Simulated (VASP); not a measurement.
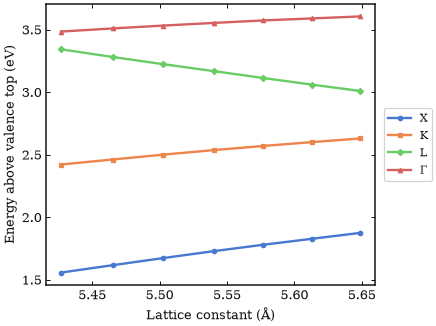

Lowest conduction level at each named k point, counted from the valence-band top at Γ.

System: zincblende BeTe, space group F-43m (No. 216), 2 atoms in the primitive cell. The cell is scaled uniformly. Computed with VASP 6.6.1: PBEsol, VASP PAW PBE potentials, release 64 (Te, Be), no spin polarisation, no spin-orbit coupling, 8×8×8 k mesh, 520 eV cutoff, Fermi-Dirac smearing of 0.05 eV.

How does each level move from a = 5.427 Å to a = 5.649 Å?

X rises by 0.32 eV, K rises by 0.21 eV, L falls by 0.33 eV and Γ rises by 0.13 eV.

What are the deformation potentials dE/d ln V?

Straight lines against ln V have slopes of +2.6 eV at X, +1.7 eV at K, −2.8 eV at L and +1.0 eV at Γ.

Which of these conduction levels is lowest, and does that change?

The lowest is the one at X, over the whole range, so among these points the gap stays indirect.

The values:
| cell | X (eV) | K (eV) | L (eV) | Γ (eV) |
| --- | --- | --- | --- | --- |
| a = 5.427 Å | 1.56 | 2.42 | 3.34 | 3.48 |
| a = 5.465 Å | 1.62 | 2.46 | 3.28 | 3.51 |
| a = 5.503 Å | 1.67 | 2.50 | 3.22 | 3.53 |
| a = 5.540 Å | 1.73 | 2.54 | 3.17 | 3.55 |
| a = 5.577 Å | 1.78 | 2.57 | 3.11 | 3.57 |
| a = 5.613 Å | 1.83 | 2.60 | 3.06 | 3.59 |
| a = 5.649 Å | 1.88 | 2.63 | 3.01 | 3.61 |

The PAW data sets were made with another functional. Spin-orbit coupling is left out, which matters for Te. LDA, GGA and most meta-GGA functionals understate gaps.

Wall time of the runs with 2 atoms in the input: PBEsol equation of state (6 runs), 14 to 19 s each; PBEsol single point, 17 s. They ran on one MPI rank of Intel Xeon Platinum 8488C (Sapphire Rapids). Launch command: `mpirun -np 1 vasp_std > vasp.out`. Each time covers all that its run computed. The hosts were shared with other jobs, which can slow a run.
